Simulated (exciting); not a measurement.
# ZrN (Fm-3m) in exciting: reference runs

Aim: a first look at ZrN with PBE, on the cell as given, then over a range of volumes.

All numbers are computed with exciting sodium; they aren't measurements. Logs are shortened: lines on timing, memory, paths and dates and some standing lists are left out, and cuts for length are marked.

## (1) The crystal as given

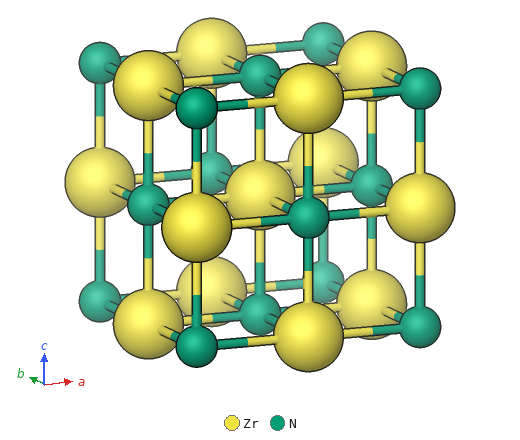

The structure, seen slightly off an axis (zirconium yellow, nitrogen teal).

## (2) Single point, PBE

Input file input.xml:

```xml
<input>
  <title>ZrN</title>
  <structure speciespath="./" tshift="false">
    <crystal scale="1">
      <basevect>0.000000000000 4.346370086639 4.346370086639</basevect>
      <basevect>4.346370086639 0.000000000000 4.346370086639</basevect>
      <basevect>4.346370086639 4.346370086639 0.000000000000</basevect>
    </crystal>
    <species speciesfile="Zr.xml" rmt="2.3">
      <atom coord="0.500000000000 0.500000000000 0.500000000000"/>
    </species>
    <species speciesfile="N.xml" rmt="1.45">
      <atom coord="0.000000000000 0.000000000000 0.000000000000"/>
    </species>
  </structure>
  <groundstate do="fromscratch" ngridk="10 10 10" rgkmax="7.5" gmaxvr="14" lmaxapw="10" lmaxmat="10" lmaxvr="8" xctype="GGA_PBE" stype="Fermi Dirac" swidth="0.00183747" nempty="14" ValenceRelativity="iora*" epsengy="1e-05" epspot="1e-05" maxscl="60" tforce="true" outputlevel="normal"/>
  <properties>
    <chargedensityplot>
      <plot3d>
        <box grid="17 17 17">
          <origin coord="0 0 0"/>
          <point coord="1 0 0"/>
          <point coord="0 1 0"/>
          <point coord="0 0 1"/>
        </box>
      </plot3d>
    </chargedensityplot>
    <elfplot>
      <plot3d>
        <box grid="17 17 17">
          <origin coord="0 0 0"/>
          <point coord="1 0 0"/>
          <point coord="0 1 0"/>
          <point coord="0 0 1"/>
        </box>
      </plot3d>
    </elfplot>
    <exccplot>
      <plot3d>
        <box grid="17 17 17">
          <origin coord="0 0 0"/>
          <point coord="1 0 0"/>
          <point coord="0 1 0"/>
          <point coord="0 0 1"/>
        </box>
      </plot3d>
    </exccplot>
  </properties>
</input>
```

Potentials or basis: all-electron LAPW+lo, shipped species files, valence relativity iora*.

The run is started by

```
OMP_NUM_THREADS=1 exciting_smp
```

INFO.OUT:

```text
================================================================================
EXCITING SODIUM started
[... 10 lines left out ...]

 Lattice vectors (cartesian) :
      0.0000000000      4.3463700866      4.3463700866
      4.3463700866      0.0000000000      4.3463700866
      4.3463700866      4.3463700866      0.0000000000

 Reciprocal lattice vectors (cartesian) :
     -0.7228083644      0.7228083644      0.7228083644
      0.7228083644     -0.7228083644      0.7228083644
      0.7228083644      0.7228083644     -0.7228083644

 Unit cell volume                           :     164.2139715916
 Brillouin zone volume                      :       1.5105305050

 Species :    1 (Zr)
     parameters loaded from                 :    Zr.xml
     name                                   :    zirconium
     nuclear charge                         :     -40.00000000
     electronic charge                      :      40.00000000
     atomic mass                            :  166291.17910000
     muffin-tin radius                      :       2.30000000
     # of radial points in muffin-tin       :     400

     atomic positions (lattice) :
       1 :   0.50000000  0.50000000  0.50000000

 Species :    2 (N)
     parameters loaded from                 :    N.xml
     name                                   :    nitrogen
     nuclear charge                         :      -7.00000000
     electronic charge                      :       7.00000000
     atomic mass                            :   25532.72506000
     muffin-tin radius                      :       1.45000000
     # of radial points in muffin-tin       :     250

     atomic positions (lattice) :
       1 :   0.00000000  0.00000000  0.00000000

 Total number of atoms per unit cell        :       2

 Spin treatment                             :    spin-unpolarised

 Number of Bravais lattice symmetries       :      48
 Number of crystal symmetries               :      48

 k-point grid                               :      10   10   10
 Total number of k-points                   :      47
 k-point set is reduced with crystal symmetries

 R^MT_min * |G+k|_max (rgkmax)              :       7.50000000
 Species with R^MT_min                      :       2 (N)
 Maximum |G+k| for APW functions            :       5.17241379
 Maximum |G| for potential and density      :      14.00000000

 G-vector grid sizes                        :      30    30    30
 Total number of G-vectors                  :    7631

 Maximum angular momentum used for
     APW functions                          :      10
     computing H and O matrix elements      :      10
     potential and density                  :       8
     inner part of muffin-tin               :       2

 Total nuclear charge                       :     -47.00000000
 Total electronic charge                    :      47.00000000
 Total core charge                          :      30.00000000
 Total valence charge                       :      17.00000000

 Number of empty states                     :      14
 Total number of valence states             :      23

 Maximum Hamiltonian size                   :     409
 Maximum number of plane-waves              :     392
 Total number of local-orbitals             :      17

 Exchange-correlation type                  :      20
[... 23 lines left out ...]
+ SCF iteration number :    1                                                  +
++++++++++++++++++++++++++++++++++++++++++++++++++++++++++++++++++++++++++++++++
 Total energy                               :     -3649.95938721
 _______________________________________________________________
 Fermi energy                               :         0.48097587
 Kinetic energy                             :      3777.33448204
 Coulomb energy                             :     -7305.86018309
 Exchange energy                            :      -119.14142189
 Correlation energy                         :        -2.29226428

 DOS at Fermi energy (states/Ha/cell)       :        11.95975438

 Electron charges :
     core                                   :        30.00000000
     core leakage                           :         0.00003223
     valence                                :        17.00000000
     interstitial                           :         4.02163928
     charge in muffin-tin spheres :
                  atom     1    Zr          :        36.85476192
                  atom     2     N          :         6.12359880
     total charge in muffin-tins            :        42.97836072
     total charge                           :        47.00000000

++++++++++++++++++++++++++++++++++++++++++++++++++++++++++++++++++++++++++++++++
+ SCF iteration number :    2                                                  +
++++++++++++++++++++++++++++++++++++++++++++++++++++++++++++++++++++++++++++++++
 Total energy                               :     -3654.52378642
 _______________________________________________________________
 Fermi energy                               :         0.48555052
 Kinetic energy                             :      3773.55273292
 Coulomb energy                             :     -7306.76325405
 Exchange energy                            :      -119.00742773
 Correlation energy                         :        -2.30583755

 DOS at Fermi energy (states/Ha/cell)       :        25.23659796

 Electron charges :
     core                                   :        30.00000000
     core leakage                           :         0.00003162
     valence                                :        17.00000000
     interstitial                           :         4.24332420
     charge in muffin-tin spheres :
                  atom     1    Zr          :        37.21072627
                  atom     2     N          :         5.54594952
     total charge in muffin-tins            :        42.75667580
     total charge                           :        47.00000000
[... 383 lines left out ...]
++++++++++++++++++++++++++++++++++++++++++++++++++++++++++++++++++++++++++++++++
+ SCF iteration number :   16                                                  +
++++++++++++++++++++++++++++++++++++++++++++++++++++++++++++++++++++++++++++++++
 Total energy                               :     -3654.10462760
 _______________________________________________________________
 Fermi energy                               :         0.50614993
 Kinetic energy                             :      3773.66381352
 Coulomb energy                             :     -7306.47529704
 Exchange energy                            :      -118.98510619
 Correlation energy                         :        -2.30803789

 DOS at Fermi energy (states/Ha/cell)       :        22.18446844

 Electron charges :
     core                                   :        30.00000000
     core leakage                           :         0.00003159
     valence                                :        17.00000000
     interstitial                           :         4.25756561
     charge in muffin-tin spheres :
                  atom     1    Zr          :        37.29402887
                  atom     2     N          :         5.44840552
     total charge in muffin-tins            :        42.74243439
     total charge                           :        47.00000000

 RMS change in effective potential (target) :  0.877431E-07  ( 0.100000E-04)
 Absolute change in total energy   (target) :  0.461375E-05  ( 0.100000E-04)
 Charge distance                   (target) :  0.586306E-08  ( 0.100000E-04)
 Abs. change in max-nonIBS-force   (target) :   0.00000      ( 0.500000E-04)

++++++++++++++++++++++++++++++++++++++++++++++++++++++++++++++++++++++++++++++++
| Convergency criteria checked for the last 2 iterations                       +
| Convergence targets achieved. Performing final SCF iteration                 +
++++++++++++++++++++++++++++++++++++++++++++++++++++++++++++++++++++++++++++++++
 Total energy                               :     -3654.10462810
 _______________________________________________________________
 Fermi energy                               :         0.50614993
 Kinetic energy                             :      3773.66381310
 Coulomb energy                             :     -7306.47529712
 Exchange energy                            :      -118.98510619
 Correlation energy                         :        -2.30803789

 DOS at Fermi energy (states/Ha/cell)       :        22.18446716

 Electron charges :
     core                                   :        30.00000000
     core leakage                           :         0.00003159
     valence                                :        17.00000000
     interstitial                           :         4.25756563
     charge in muffin-tin spheres :
                  atom     1    Zr          :        37.29402890
                  atom     2     N          :         5.44840548
     total charge in muffin-tins            :        42.74243437
     total charge                           :        47.00000000

++++++++++++++++++++++++++++++++++++++++++++++++++++++++++++++++++++++++++++++++
+ Self-consistent loop stopped                                                 +
++++++++++++++++++++++++++++++++++++++++++++++++++++++++++++++++++++++++++++++++
 STATE.OUT is written

--------------------------------------------------------------------------------
- Writing atomic positions and forces                                          -
--------------------------------------------------------------------------------

 Atomic positions (lattice) :
 atom     1  Zr  :     0.50000000    0.50000000    0.50000000
 atom     2   N  :     0.00000000    0.00000000    0.00000000

 Total atomic forces including IBS (cartesian) :
 atom     1  Zr  :     0.00000000    0.00000000    0.00000000
 atom     2   N  :    -0.00000000   -0.00000000   -0.00000000

 Atomic force components including IBS (cartesian) :
 atom     1  Zr  :     0.00000000   -0.00000000    0.00000000   HF force
                 :    -0.00000000    0.00000000    0.00000000   core correction
                 :     0.00000000    0.00000000    0.00000000   IBS correction
 atom     2   N  :    -0.00000000    0.00000000   -0.00000000   HF force
                 :     0.00000000   -0.00000000   -0.00000000   core correction
                 :    -0.00000000   -0.00000000   -0.00000000   IBS correction

********************************************************************************
[... 7 lines left out ...]
| EXCITING SODIUM stopped                                                      =
================================================================================
```

It took 3.1 min on 1 thread of Arm Neoverse V1, shared host; peak memory 0.13 GiB.

Results:

| Quantity | Value |
| --- | --- |
| Free energy | -99433.2588 eV |
| Band gap on the k mesh | none (metal or under the smearing width) |
| All electrons inside the program's atomic spheres | Zr 37.29; N 5.45 (radii Zr 2.3, N 1.45 bohr) |

Axes a, b and c in the maps are those of the conventional cell.

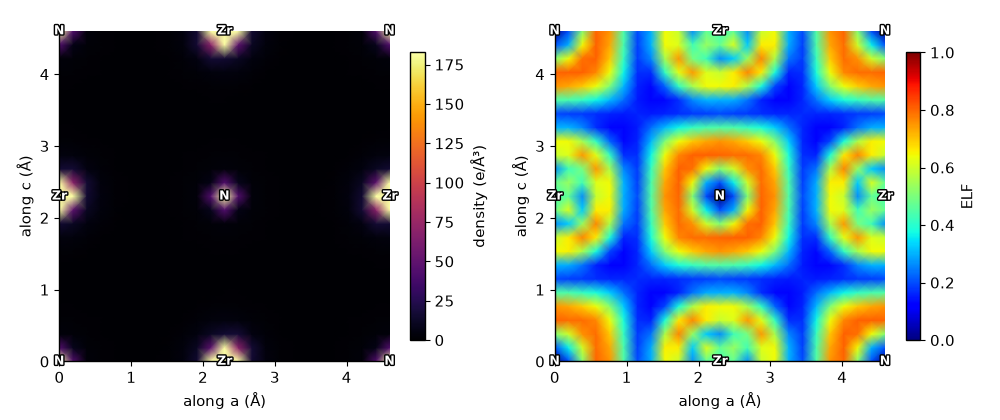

Density (left) and ELF (right) in the ac plane at y = 0.000 (fractional), which holds Zr and N. Only atoms in the plane are labelled; the density scale stops at 182.69 e/Å³.

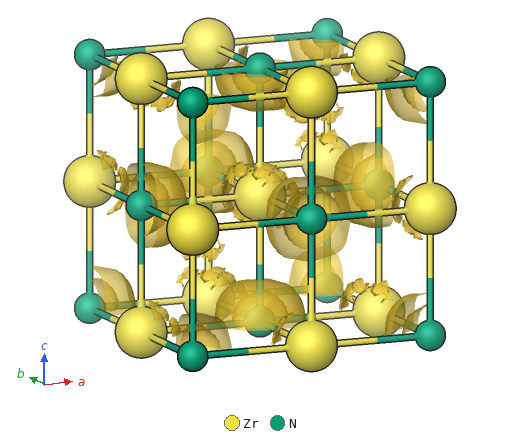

Surface of ELF = 0.75, just under the lower of the main maxima, in one cell; it is cut at the cell's faces.

ELF peaks at 0.81 in the shell around N, 0.7 Å from N.

Caveat: the log's total energy holds no entropy term; the free energy is that total less TS from the occupations.

## (3) Equation of state, PBE, 11.44 Å³/atom (volume scaled by 0.94)

Input file input.xml:

```xml
<input>
  <title>ZrN</title>
  <structure speciespath="./" tshift="false">
    <crystal scale="1">
      <basevect>0.000000000000 4.257643760122 4.257643760122</basevect>
      <basevect>4.257643760122 0.000000000000 4.257643760122</basevect>
      <basevect>4.257643760122 4.257643760122 0.000000000000</basevect>
    </crystal>
    <species speciesfile="Zr.xml" rmt="2.3">
      <atom coord="0.500000000000 0.500000000000 0.500000000000"/>
    </species>
    <species speciesfile="N.xml" rmt="1.45">
      <atom coord="0.000000000000 0.000000000000 0.000000000000"/>
    </species>
  </structure>
  <groundstate do="fromscratch" ngridk="10 10 10" rgkmax="7.5" gmaxvr="14" lmaxapw="10" lmaxmat="10" lmaxvr="8" xctype="GGA_PBE" stype="Fermi Dirac" swidth="0.00183747" nempty="14" ValenceRelativity="iora*" epsengy="1e-05" epspot="1e-05" maxscl="60" outputlevel="normal"/>
</input>
```

Potentials or basis: all-electron LAPW+lo, shipped species files, valence relativity iora*.

The run is started by

```
OMP_NUM_THREADS=1 exciting_smp
```

Wall time 2.7 min (1 thread of Arm Neoverse V1, shared host); peak memory 0.12 GiB.

It converged, with:

```
Free energy                                       : -99433.1895 eV
Band gap on the k mesh                            : none (metal or under the smearing width)
All electrons inside the program's atomic spheres : Zr 37.38; N 5.49 (radii Zr 2.3, N 1.45 bohr)
```

Caveat: the log's total energy holds no entropy term; the free energy is that total less TS from the occupations.

## (4) Equation of state, PBE, 11.68 Å³/atom (volume scaled by 0.96)

Changes to input.xml since step 3:

```diff
@@ -4,5 +4,5 @@
     <crystal scale="1">
-      <basevect>0.000000000000 4.257643760122 4.257643760122</basevect>
-      <basevect>4.257643760122 0.000000000000 4.257643760122</basevect>
-      <basevect>4.257643760122 4.257643760122 0.000000000000</basevect>
+      <basevect>0.000000000000 4.287628154902 4.287628154902</basevect>
+      <basevect>4.287628154902 0.000000000000 4.287628154902</basevect>
+      <basevect>4.287628154902 4.287628154902 0.000000000000</basevect>
     </crystal>
```

The run is started by

```
OMP_NUM_THREADS=1 exciting_smp
```

Wall time 2.7 min (1 thread of Arm Neoverse V1, shared host); peak memory 0.13 GiB.

The run converged. Its results:

| Item | Value |
| --- | --- |
| Free energy | -99433.2306 eV |
| Band gap on the k mesh | none (metal or under the smearing width) |
| All electrons inside the program's atomic spheres | Zr 37.35; N 5.48 (radii Zr 2.3, N 1.45 bohr) |

Caveat: the log's total energy holds no entropy term; the free energy is that total less TS from the occupations.

(Continued in part 2 of 2.)
